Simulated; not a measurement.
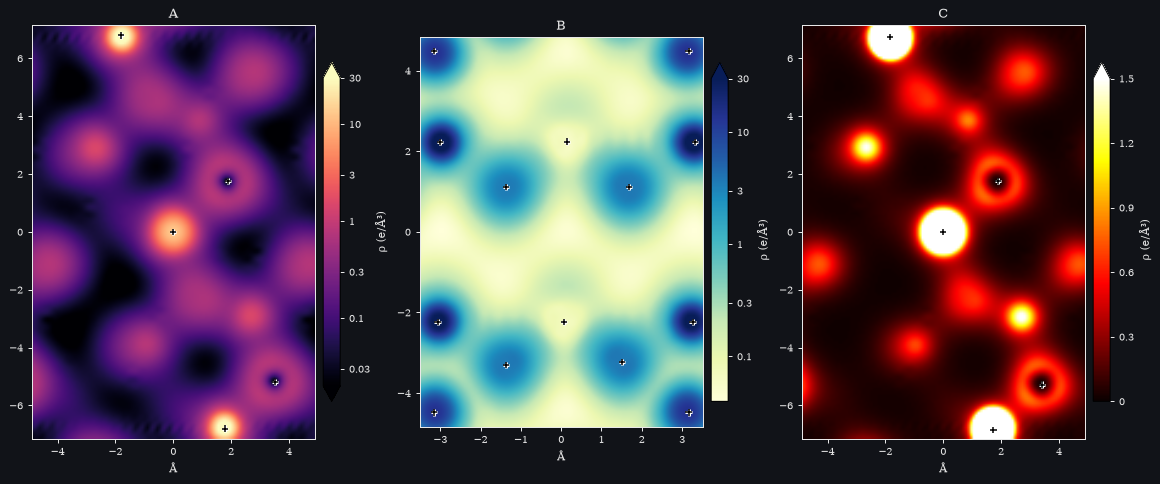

The valence pseudo-density of 3 systems, each on a plane through atoms (crosses mark nuclei in the plane).

All numbers below come from DFT PBE, scalar-relativistic, plane waves, PAW.

System 1: InGaP$_{2}$, the (11̄0) plane of the calculation cell. Space group R3m; a cell that goes back to a database of computed crystals (as listed there, or changed since), not necessarily the ambient phase.

```yaml
crystal:
  lattice:
    - [-4.05334, 4.68039, 6.64533]
    - [-2.02667, -5.85049, 6.64533]
    - [6.08000, 1.17010, 6.64533]
  atoms:
    - { symbol: In, position: [0.50053, 0.50053, 0.50053] }
    - { symbol: In, position: [0.64338, 0.07195, 0.78624] }
    - { symbol: In, position: [0.07195, 0.78624, 0.64338] }
    - { symbol: In, position: [0.21481, 0.35767, 0.92910] }
    - { symbol: In, position: [0.78624, 0.64338, 0.07195] }
    - { symbol: In, position: [0.92910, 0.21481, 0.35767] }
    - { symbol: In, position: [0.35767, 0.92910, 0.21481] }
    - { symbol: Ga, position: [0.00022, 0.00022, 0.00022] }
    - { symbol: Ga, position: [0.14308, 0.57165, 0.28593] }
    - { symbol: Ga, position: [0.57165, 0.28593, 0.14308] }
    - { symbol: Ga, position: [0.71451, 0.85736, 0.42879] }
    - { symbol: Ga, position: [0.28593, 0.14308, 0.57165] }
    - { symbol: Ga, position: [0.42879, 0.71451, 0.85736] }
    - { symbol: Ga, position: [0.85736, 0.42879, 0.71451] }
    - { symbol: P, position: [0.11949, 0.11949, 0.11949] }
    - { symbol: P, position: [0.26235, 0.69092, 0.40521] }
    - { symbol: P, position: [0.69092, 0.40521, 0.26235] }
    - { symbol: P, position: [0.83378, 0.97663, 0.54806] }
    - { symbol: P, position: [0.40521, 0.26235, 0.69092] }
    - { symbol: P, position: [0.54806, 0.83378, 0.97663] }
    - { symbol: P, position: [0.97663, 0.54806, 0.83378] }
    - { symbol: P, position: [0.62976, 0.62976, 0.62976] }
    - { symbol: P, position: [0.77262, 0.20119, 0.91548] }
    - { symbol: P, position: [0.20119, 0.91548, 0.77262] }
    - { symbol: P, position: [0.34405, 0.48691, 0.05833] }
    - { symbol: P, position: [0.91548, 0.77262, 0.20119] }
    - { symbol: P, position: [0.05833, 0.34405, 0.48691] }
    - { symbol: P, position: [0.48691, 0.05833, 0.34405] }
```

System 2: In$_{7}$Ga$_{6}$CuP$_{14}$ (cell with a defect), the (101̄) plane of the calculation cell. Spin-polarised.

```
In Cu Ga P
1.0
    -4.05334    4.68039    6.64533
    -2.02667   -5.85049    6.64533
     6.08000    1.17010    6.64533
In Cu Ga P
7 1 6 14
Direct
  0.50032 0.50117 0.50069
  0.64562 0.07521 0.78855
  0.07465 0.78903 0.64554
  0.21237 0.35391 0.93342
  0.78844 0.64576 0.07486
  0.93327 0.21291 0.35342
  0.35324 0.93365 0.21233
  0.99679 0.99742 0.99683
  0.13737 0.57325 0.28571
  0.57306 0.28615 0.13749
  0.71795 0.85447 0.42463
  0.28591 0.13766 0.57321
  0.42464 0.71814 0.85453
  0.85454 0.42530 0.71759
  0.11196 0.11292 0.11202
  0.26099 0.69168 0.40409
  0.69090 0.40456 0.26152
  0.83341 0.97660 0.54812
  0.40403 0.26190 0.69125
  0.54811 0.83411 0.97600
  0.97597 0.54887 0.83355
  0.62962 0.63031 0.62991
  0.78045 0.19653 0.91918
  0.19572 0.91982 0.78046
  0.34223 0.48858 0.05841
  0.91937 0.78078 0.19555
  0.05850 0.34255 0.48822
  0.48809 0.05869 0.34211
```

System 3: Al$_{4}$Ga$_{4}$N$_{8}$F (cell charge −1, with a compensating background) (cell with a defect), the (011) plane of the calculation cell. 

**Match each panel to its system.**

Panel A is system 1, InGaP$_{2}$: the plane holds In, Ga and P. Ga–P (2.38 Å): the density is about 0.53 e/Å³ at the midpoint. Panel B is system 3, Al$_{4}$Ga$_{4}$N$_{8}$F: the plane holds Al, Ga, N and F. Al–N (1.75 Å): ρ at the midpoint is about 0.9 e/Å³. Panel C is system 2, In$_{7}$Ga$_{6}$CuP$_{14}$: the plane holds In, Cu and P. Cu–P (2.30 Å): ρ at the midpoint is about 0.53 e/Å³.

Wall-clock times: PBE single point (28 atoms), 4.3 s; PBE relaxation (2 runs, 17 to 28 atoms), 40 to 88 s each. They ran on 4 threads of AMD EPYC 9R45 (Zen 5) or Arm Neoverse V2. Launch command of the longest: `dft run input.yaml --threads 4 --pin off --max-ram 8192MiB --backend cpu --events-out ev --progress --plain --runs-dir out`. This isn't a like-for-like benchmark. The hosts were shared, so the times are rough. The program was a development build.
